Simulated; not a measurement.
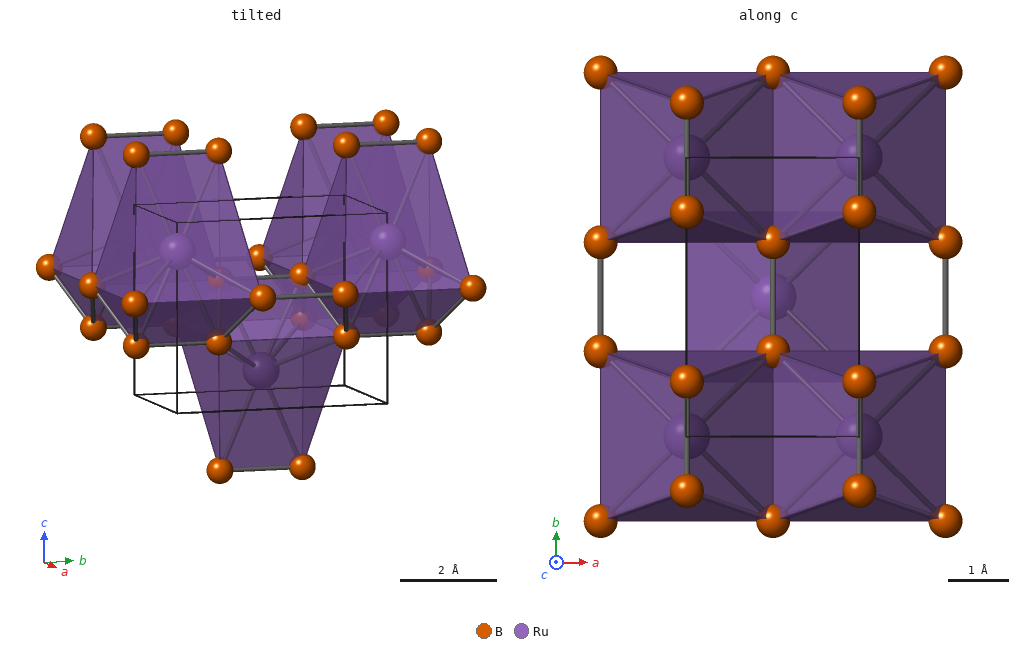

Polyhedral drawing of the structure, looking slightly off an axis and along the c axis. The edges of the conventional unit cell are marked. Some neighbours outside the box are added.

B$_{2}$Ru, space group Pmmn (No. 59), a = 2.877 Å, b = 4.652 Å, c = 4.051 Å, α = 90.00°, β = 90.00°, γ = 90.00°. The structure was taken from a structure as deposited in the Crystallography Open Database. Earlier steps of the study may have refined or changed the cell and positions. An electronic-structure calculation with the program was run on it.

This one geometry was computed with an electronic-structure code (DFT, plane waves, PAW) at four levels of theory: PBEsol, r2SCAN, PBE and PBE with spin-orbit coupling.

Question: Which level gives the highest pressure at this volume, and what does that say about its equilibrium volume?

Answer: Highest: PBE (0.0 GPa) and PBE with spin-orbit coupling (0.0 GPa), which points to the largest equilibrium volume. Lowest, with the smallest volume: PBEsol (-6.5 GPa). Levels within 0.5 GPa of each other can't be told apart.

Question: How does the band gap change with the level of theory?

Answer: All levels give a metal.

Question: Collect the results in a table.

Answer:
| level | cutoff (eV) | k-mesh of the run's cell | gap (eV) | pressure (GPa) |
| --- | --- | --- | --- | --- |
| PBEsol | 420 | 12×8×10 | metal | -6.5 |
| r2SCAN | 500 | 12×8×10 | metal | -2.8 |
| PBE | 420 | 12×8×10 | metal | 0.0 |
| PBE with spin-orbit coupling | 420 | 12×8×10 | metal | 0.0 |

Gaps are taken on the k-mesh or band path of each run.

Wall times with 6 atoms in the input: PBEsol single point, 50 s; PBE single point, 53 s; r2SCAN single point, 86 s; PBE single point with spin-orbit coupling, 1.8 min. They ran on 2 threads of Arm Neoverse V2. Launch command: `dft run input.yaml --threads 2 --pin off --max-ram 5120MiB --backend cpu --events-out ev --progress --plain --runs-dir out`. This isn't a like-for-like benchmark. The hosts were shared, and the program was a development build.
